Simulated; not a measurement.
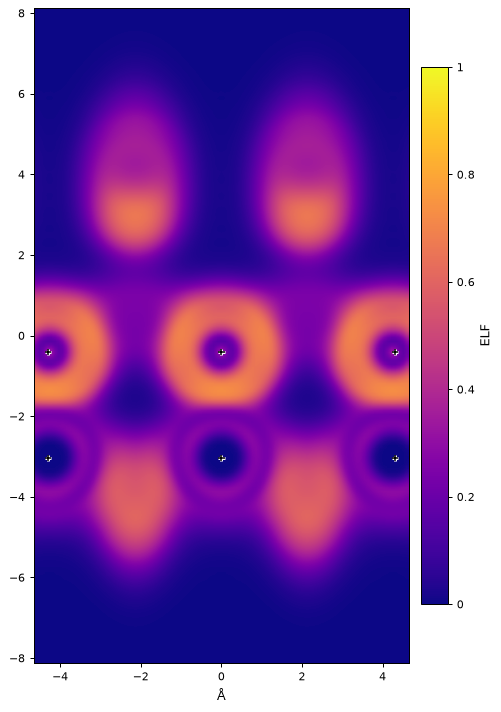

The electron localisation function on a plane through atoms (crosses mark nuclei in the plane).

Method: DFT PBEsol, scalar-relativistic, plane waves, PAW.

Candidates:
A. MnRh, a = 3.17 Å, b = 3.17 Å, c = 3.17 Å, α = 90.00°, β = 90.00°, γ = 90.00°. Space group Pm-3m; changed on purpose from its base cell (equal strain along all axes, cell held, atoms relaxed: +6.0 %); computed pressure about −24 GPa in this cell; spin-polarised.
B. CaPd5, a = 5.29 Å, b = 5.29 Å, c = 4.32 Å, α = 90.00°, β = 90.00°, γ = 120.00°. Space group P6/mmm; changed on purpose from its base cell (uniaxial strain along c, a, b and atoms relaxed: -1.5 %).
C. InAs (slab), a = 4.30 Å, b = 4.30 Å, c = 24.91 Å, α = 90.00°, β = 90.00°, γ = 120.00°. Relaxed with some atoms or directions held in place (force components of up to 0.6 eV/Å remain).

Question: Which system is this?

Answer: Candidate C: InAs on the (11̄0) plane of the calculation cell, a cut from vacuum to vacuum, which holds In and As.

Cost: 3 timed runs behind this (inputs of 2 to 6 atoms) took 23 s to 4.9 min of wall time each, on 1 to 4 threads of Arm Neoverse V2 or Intel Xeon at 2.5 GHz (Skylake/Cascade Lake). The hosts were shared, so the times are rough. The program was a development build.
